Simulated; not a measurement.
System: ScAl₃, space group Pm-3m (No. 221).

Structure:
```
CELL_PARAMETERS angstrom
4.07130 0.00000 0.00000
0.00000 4.07130 0.00000
0.00000 0.00000 4.07130
ATOMIC_POSITIONS crystal
Sc 0.00000 0.00000 0.00000
Al 0.50000 0.00000 0.50000
Al 0.00000 0.50000 0.50000
Al 0.50000 0.50000 0.00000
```

Method: one atom of a crystal moved along a line, all else fixed, by plane-wave density functional theory with PAW datasets, free energies less that of the undisturbed cell; scalar-relativistic. Level: PBEsol, no spin polarisation.

wave cutoff 420 eV; k mesh 12×12×12; occupations Gaussian; smearing width 0.15 eV; k shift (0, 0, 0) (mesh steps); start relaxed; moved atom 2; direction (0.7071, −0.7071, 0) (Cartesian unit vector).

Predict the energy change and force along the direction (sum over moved atoms) against displacement. The displacement takes the values −0.6, −0.2, 0.0, 0.4 Å.

The energy rises on both sides of the starting structure, which is therefore the lowest of these points. The energy change is 1.22 eV/cell at displacement −0.6 Å and 0.49 eV/cell at 0.4 Å; the lowest computed point is at displacement 0.0 Å (0.00 eV/cell), and no other minimum shows among the points. The force along the direction (sum over moved atoms) falls from 4.76 eV/Å at displacement −0.6 Å to −2.65 eV/Å at 0.4 Å, and changes sign near 0.0 Å.

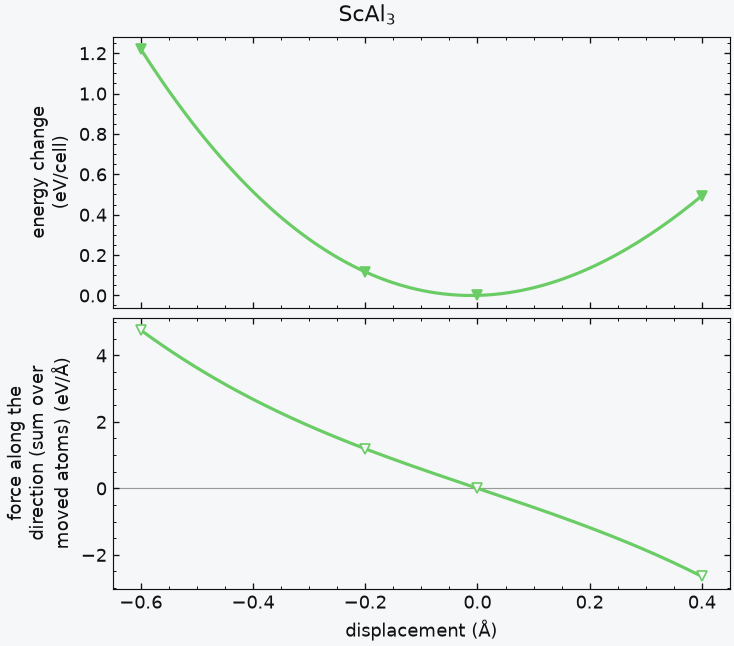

Timing: 4 of the runs behind this (PBEsol single point; inputs of 4 atoms) needed 4.9 to 40 s of wall time each, on one thread of Arm Neoverse V2. Launch command: `dft run input.yaml --threads 1 --pin off --max-ram 2560MiB --backend cpu --events-out ev --progress --plain --runs-dir out`. The hosts were shared, so the times are rough. The program was a development build.
